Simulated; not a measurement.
NiHg: several calculations on one system

### Relaxation

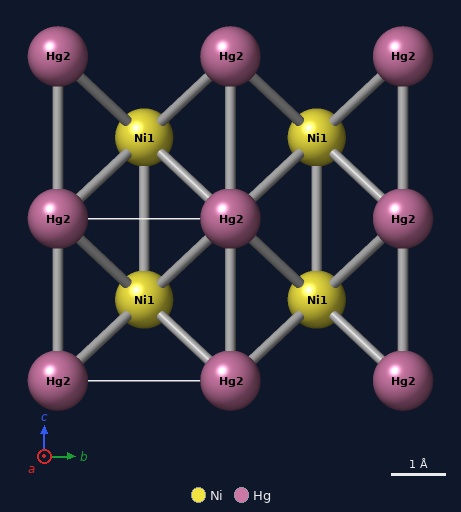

Starting structure of a crystal of NiHg (set up in P4/mmm). The picture is a ball-and-stick view of the cell of the calculation, repeated 1 × 2 × 2 with one cell outlined, seen along the a axis.

Case: biaxial strain in the a-b plane of +4.0 %; c and atoms relaxed.

These are results of DFT PBEsol, scalar-relativistic, plane waves, PAW, not measurements.

The input:
```yaml
crystal:
  lattice:
    - [3.211750799, 0.0, 0.0]
    - [0.0, 3.211750799, 0.0]
    - [0.0, 0.0, 3.0162022396]
  atoms:
    - { symbol: Ni, position: [0.5, 0.5, 0.5] }
    - { symbol: Hg, position: [0.0, 0.0, 0.0] }
basis:
  ecutwfc: 420
kpoints:
  mp_grid: { grid: [14, 14, 14] }
hamiltonian:
  xc: pbesol
scf:
  occupations: { method: gaussian, width: 0.1 }
output:
  forces: true
  stress: true
  eigenvalues: true
relax:
  adjacent_minimum: "off"
  f_tol: 0.008
  max_steps: 40
  cell: { stress_tol: 0.05, fix: [a, b, gamma] }
```

Q: Predict the outcome.

A: After 3 accepted moves (4 points after the start) the energy has fallen by 13.9 meV per atom. All forces vanish by symmetry, so only the cell relaxes. Pressure: −6.95 GPa at the start and −1.64 GPa at the end. The SCF was repeated once at an unchanged geometry on a basis and grid sized afresh for the cell, which shifted the energy by 0.2 meV per atom at most. The atoms keep their places relative to the cell (all moves are under 0.005 Å). The drawn cell changes as follows: a = b unchanged at 3.212 Å, c 3.016 → 2.897 Å (−4.0 %); the volume changes by −4.0 %. Near-neighbour distances that change, for instance: Hg2–Hg2 3.016 → 2.897 Å, Ni1–Ni1 3.016 → 2.897 Å, Ni1–Hg2 2.726 → 2.694 Å. The space group stays P4/mmm (No. 123).

After the run, drawn alike:

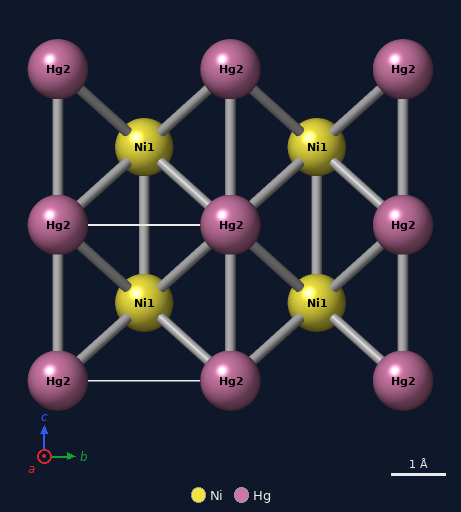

### Relaxation

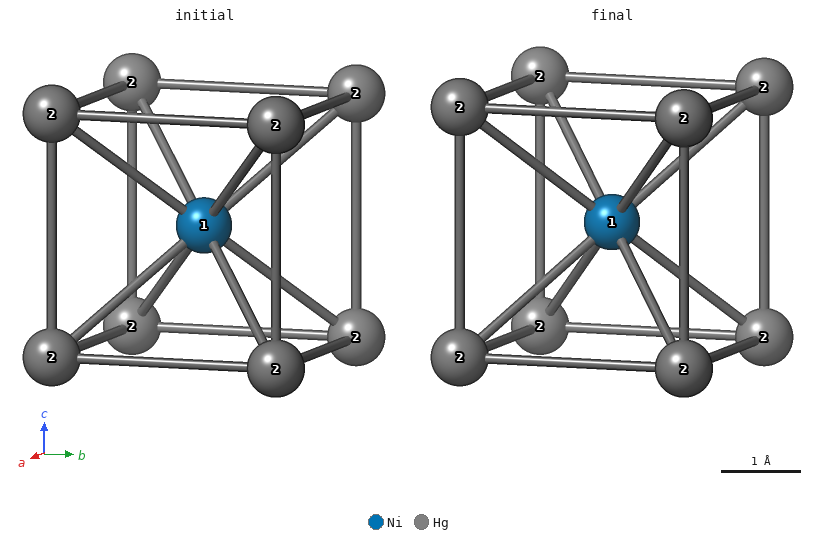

The structure of crystalline NiHg (set up in P4/mmm) before (left) and after (right) a relaxation, at one scale.

A ball-and-stick model of the cell of the calculation, seen slightly off an axis.

Case: biaxial strain in the a-b plane of -2.0 %; c and atoms relaxed.

Theory: DFT PBEsol, scalar-relativistic, plane waves, PAW.

Input
```yaml
crystal:
  lattice:
    - [3.0264574837, 0.0, 0.0]
    - [0.0, 3.0264574837, 0.0]
    - [0.0, 0.0, 3.1274556009]
  atoms:
    - { symbol: Ni, position: [0.5, 0.5, 0.5] }
    - { symbol: Hg, position: [0.0, 0.0, 0.0] }
basis:
  ecutwfc: 420
kpoints:
  mp_grid: { grid: [14, 14, 14] }
hamiltonian:
  xc: pbesol
scf:
  occupations: { method: gaussian, width: 0.1 }
output:
  forces: true
  stress: true
  eigenvalues: true
relax:
  adjacent_minimum: "off"
  f_tol: 0.008
  max_steps: 40
  cell: { stress_tol: 0.05, fix: [a, b, gamma] }
```

Question: Describe what moved and what it gained.

Answer: After 3 accepted moves (4 points after the start) the energy has fallen by 10.6 meV per cell of the calculation. All forces vanish by symmetry, so only the cell relaxes. The pressure goes from 4.65 to 0.30 GPa. The SCF was repeated once at an unchanged geometry on a basis and grid sized afresh for the cell, which shifted the energy by 0.2 meV per cell of the calculation at most. The atoms keep their places relative to the cell (all moves are under 0.005 Å). The drawn cell changes as follows: a = b unchanged at 3.026 Å, c 3.127 → 3.213 Å (+2.7 %); the volume changes by +2.7 %. Near-neighbour distances that change, for instance: Hg2–Hg2 3.127 → 3.213 Å, Ni1–Hg2 2.650 → 2.676 Å. The space group stays P4/mmm (No. 123). The run took of the order of 60 core-seconds on a shared host.

### A change

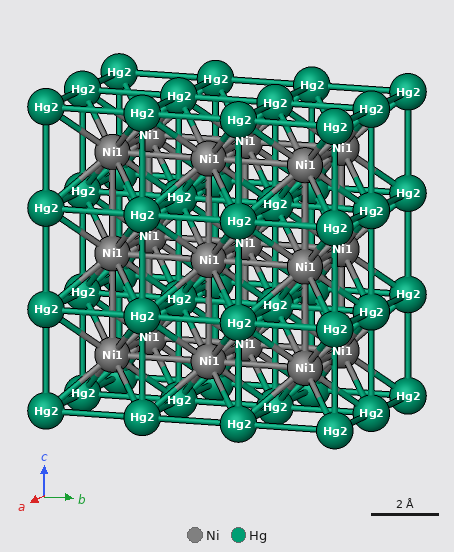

This is crystalline NiHg. A ball-and-stick model of the cell of the calculation, repeated 2 × 3 × 3 with one cell outlined, seen slightly off an axis.

Level of theory: DFT PBEsol, scalar-relativistic, plane waves, PAW. Settings: plane-wave cutoff 420 eV; k-point mesh 14 × 14 × 14; occupations gaussian; smearing width 0.1 eV; no spin polarisation.

Now this is done to it. Biaxial strain in the a–b plane, −4.0 %, is applied. The c axis and the atoms are relaxed.

The input:
```yaml
crystal:
  lattice:
    - [2.9646930453, 0.0, 0.0]
    - [0.0, 2.9646930453, 0.0]
    - [0.0, 0.0, 3.1645400547]
  atoms:
    - { symbol: Ni, position: [0.5, 0.5, 0.5] }
    - { symbol: Hg, position: [0.0, 0.0, 0.0] }
basis:
  ecutwfc: 420
kpoints:
  mp_grid: { grid: [14, 14, 14] }
hamiltonian:
  xc: pbesol
scf:
  occupations: { method: gaussian, width: 0.1 }
output:
  forces: true
  stress: true
  eigenvalues: true
relax:
  adjacent_minimum: "off"
  f_tol: 0.008
  max_steps: 40
  cell: { stress_tol: 0.05, fix: [a, b, gamma] }
```

> What does the calculation give for the changed structure?

It costs 3.6 meV per atom. Pressure: 0.0 GPa before, 0.7 GPa after. The principal stresses (compression positive) are 0.0 GPa along c and 1.0 GPa across it. The volume changes by −0.2 %, with a = b 3.088 → 2.965 Å (−4.0 %), c 3.090 → 3.345 Å (+8.2 %). The atoms keep their places relative to the cell (all moves are under 0.005 Å). Among the bonded contacts that change: Ni–Ni 3.089 → 2.965 to 3.345 Å, Hg–Hg 3.089 → 2.965 to 3.345 Å, Hg–Ni 2.675 → 2.682 Å. The space group (tolerance 0.01 Å) goes from Pm-3m (No. 221) to P4/mmm (No. 123).

The changed structure in the same view:

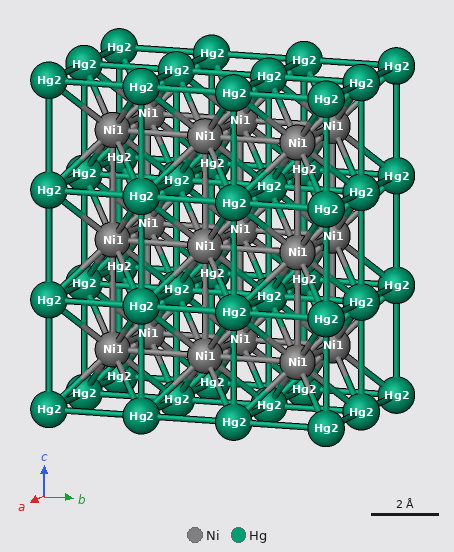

### Series

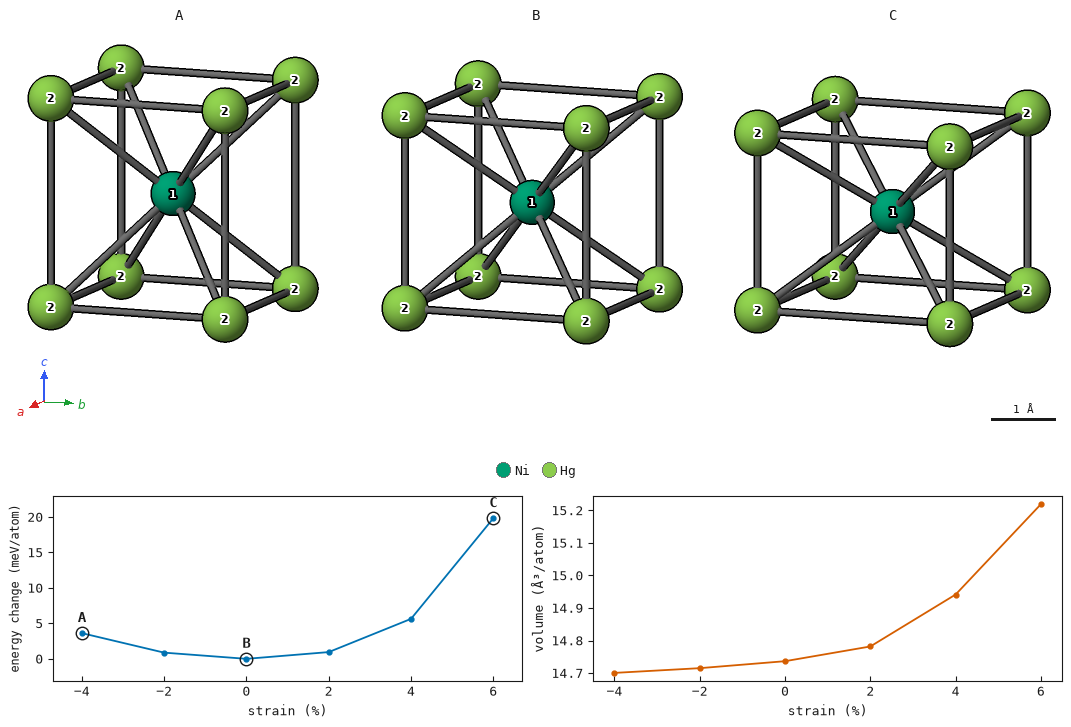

Members of a series of calculations on solid NiHg (set up in P4/mmm), marked on the first curve. Style: ball-and-stick. Shown: the cell of the calculation, slightly off an axis.

These are results of an electronic-structure code, DFT PBEsol, scalar-relativistic, plane waves, PAW, not measurements. Set-up: plane-wave cutoff 420 eV; k-point mesh 14 × 14 × 14; occupations gaussian; smearing width 0.1 eV; no spin polarisation.

**Describe the series.**

Biaxial strain in the a–b plane, c and atoms relaxed. A (strain −4.0 %): energy change 3.6 meV/atom, volume 14.70 Å³ per atom. B (strain 0.0 %): energy change 0.0 meV/atom, volume 14.74 Å³ per atom. C (strain 6.0 %): energy change 19.8 meV/atom, volume 15.22 Å³ per atom. The rest compares A with C. The drawn cell changes as follows: a = b 2.965 → 3.274 Å (+10.4 %), c 3.345 → 2.840 Å (−15.1 %); the volume changes by +3.5 %. Near-neighbour distances before and after: Ni–Ni 3.345 → 2.840 Å, Hg–Hg 3.345 → 2.840 Å, Ni–Ni 2.965 → 3.274 Å.
